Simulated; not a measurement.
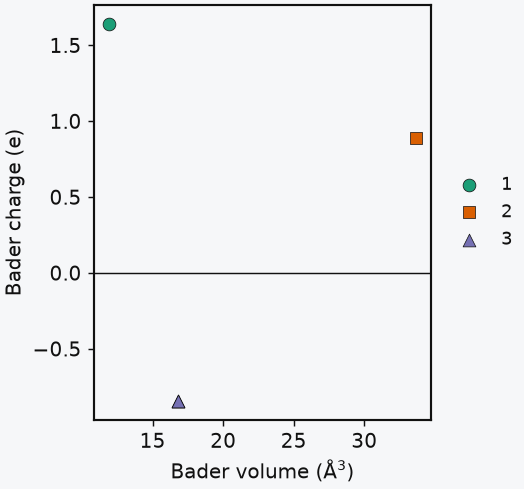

Bader charges of the atoms (positive: electrons lost), against the volumes of their basins.

Calculation on CsCaF3, space group Pm-3m, 5 atoms in the cell.

Method: DFT PBE, scalar-relativistic, plane waves, PAW, no spin polarisation, 6×6×6 k mesh, 420 eV cutoff, Gaussian smearing of 0.02 eV.

Question: Which number is which element?

Answer: 1 is Ca; 2 is Cs; 3 is F. The Bader charges are Ca +1.64 e, Cs +0.89 e and F −0.84 e.

Time and hardware: the PBE single point behind this (5 atoms in its input) took 31 s (wall time) on one thread (processor not recorded). The program was a development build.
